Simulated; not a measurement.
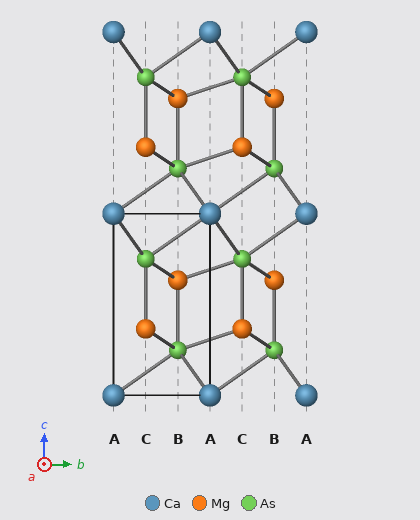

The picture looks along a close-packed row of the hexagonal mesh; c points upwards. The dashed lines mark the three columns A (0, 0), B (1/3, 2/3) and C (2/3, 1/3). The sequence starts with the first layer at or above the cell's origin.

The compound is CaMg2As2 (space group P-3m1, No. 164), taken as the geometry relaxed with DFT, PBE, plane waves, PAW.

List the layers of one repeat.

Ca(A) – As(B) – Mg(C) – Mg(B) – As(C) (five layers in 7.14 Å).

How are the As layers alone stacked?

As layers alone: BC, the hexagonal close-packed type.

Which positions between or in the As layers do the other atoms fill?

Mg: two tetrahedral sites; Ca: one octahedral site (per hexagonal cell).

The PBE relaxation behind this (5 atoms in its input) needed 13 s on 2 threads of AMD EPYC 7R13 (Zen 3), with a peak memory of 0.57 GiB. The host was shared, and the program was a development build.
